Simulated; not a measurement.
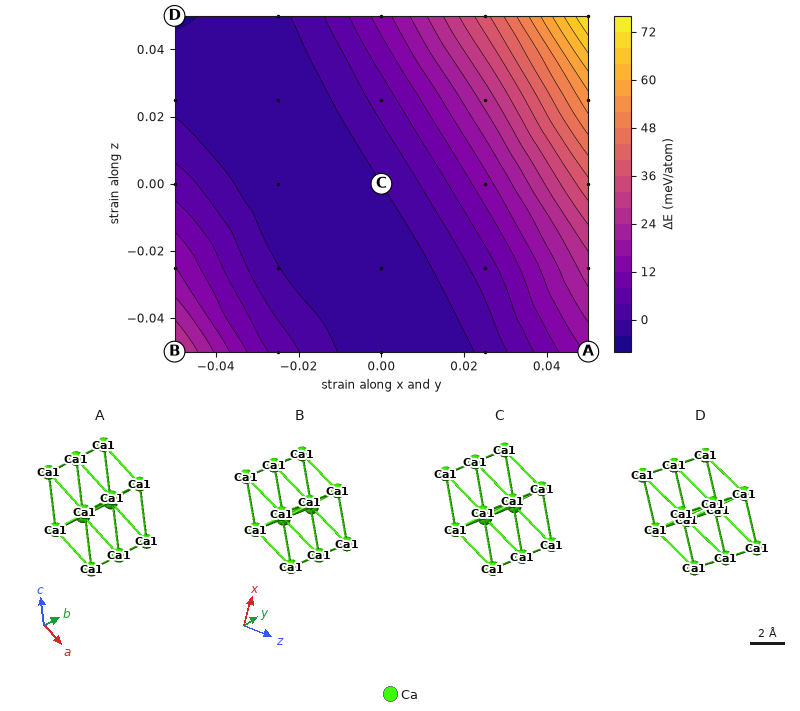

A scan of solid Ca (Im-3m): the cell is strained equally along x and y and separately along z, with the atoms kept at their fractional coordinates. x, y and z are the Cartesian axes of the input. The map is interpolated between the computed points (dots). The lettered frames are marked on it. A ball-and-stick model of the cell of the calculation, repeated 1 × 2 × 1 with one cell outlined, seen slightly off an axis.

All numbers below come from DFT r2SCAN, scalar-relativistic, plane waves, PAW. (plane-wave cutoff 500 eV; k-point mesh 16 × 16 × 16; occupations gaussian; smearing width 0.15 eV; no spin polarisation). Energies (free energies at the smearing named) are counted from the cell as listed in its source, which wasn't relaxed.

Question: Describe the energy landscape.

Answer: In pairs of (strain along x and y; strain along z): the lowest computed point lies at (−0.050, 0.050) (−4.8 meV/atom), the highest at (0.050, 0.050) (72.2 meV/atom). It lies on the edge of the grid, so the true minimum may be outside the range scanned. The pressure runs from −2.4 GPa at (0.050, 0.050) to 2.4 GPa at (−0.050, −0.050). The frames lie at A (0.050, −0.050): 16.6 meV/atom, B (−0.050, −0.050): 29.6 meV/atom, C (0.000, 0.000): 0.0 meV/atom, D (−0.050, 0.050): −4.8 meV/atom.

Run times: 24 of the runs behind this (r2SCAN single point) took 7.3 to 28 s of wall time each (median 18 s), on one thread of Arm Neoverse V1. Launch command: `dft run input.yaml --threads 1 --pin off --max-ram 2560MiB --backend cpu --events-out ev --progress --plain --runs-dir out`. The hosts were shared, so the times are rough. The program was a development build.
